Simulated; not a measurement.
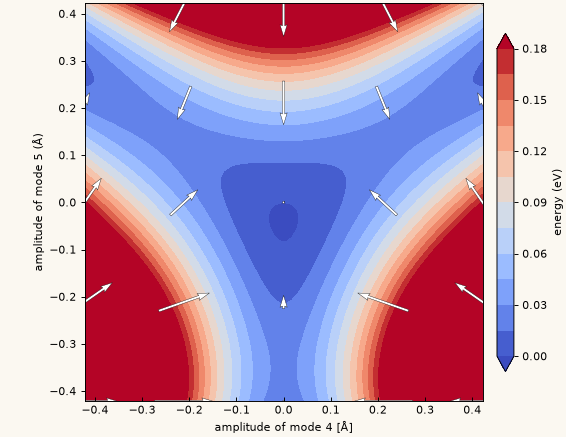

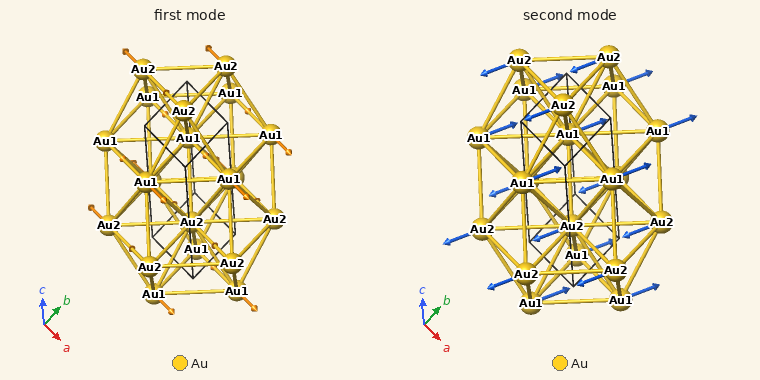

Energy landscape of Au (P6_3/mmc, No. 194; 2 atoms in the cell). The energy is mapped over two normal modes frozen in (zone-centre modes of the 2-atom cell of this scan). The first coordinate is: amplitude of mode 4 (34 cm⁻¹), largest displacement; the second: amplitude of mode 5 (34 cm⁻¹), largest displacement. Nothing is relaxed (the cell and all other modes fixed). Grid: 5 × 5 points; 15 points were computed and 10 follow by symmetry. Points are written as (first, second). Energies are in eV per cell, from the lowest grid point. Level of theory: DFT PBE, scalar-relativistic, plane waves, PAW. Settings: cutoff 420 eV, k-mesh 18×18×10 in the order of the run's cell vectors, gaussian smearing 0.15 eV, no spin polarisation.

Drawn: filled contours, arrows along the force (downhill), their lengths compressed, one colour for all values above the top of the scale. Between grid points the surface is interpolated. The second picture is the structure at the lowest point

Question: Summarise what can be read from the map.

Answer: The lowest grid point is at (0.00 Å, 0.00 Å). The energy also falls towards the edge at (−0.42 Å, 0.21 Å) (0.024 eV above the lowest) and (0.42 Å, 0.21 Å) (0.024 eV above the lowest), where a further well may lie outside the range. The highest grid point, (−0.42 Å, −0.42 Å), lies 0.588 eV above the lowest.

The input of one point:

```yaml
crystal:
  lattice:
    - [2.9169619367, 0.0, 0.0]
    - [-1.4584809683, 2.526163139, 0.0]
    - [0.0, 0.0, 4.8900308251]
  atoms:
    - { symbol: Au, position: [0.3333333333, 0.6666666667, 0.75] }
    - { symbol: Au, position: [0.6666666667, 0.3333333333, 0.25] }
basis:
  ecutwfc: 420
kpoints:
  mp_grid: { grid: [18, 18, 10] }
hamiltonian:
  xc: pbe
scf:
  occupations: { method: gaussian, width: 0.15 }
output:
  forces: true
  stress: true
  eigenvalues: true
  write_density: true
  write_potential: true
  elf: true
  volumetric_format: npy
```

Each point was launched as `dft run input.yaml --threads 1 --pin off --max-ram 2048MiB --backend cpu --events-out ev --progress --plain --runs-dir out`. The whole map (15 points run) took 8 min on 1 thread of AMD EPYC 7R43 64-Core Processor (Zen 3), on a shared host.
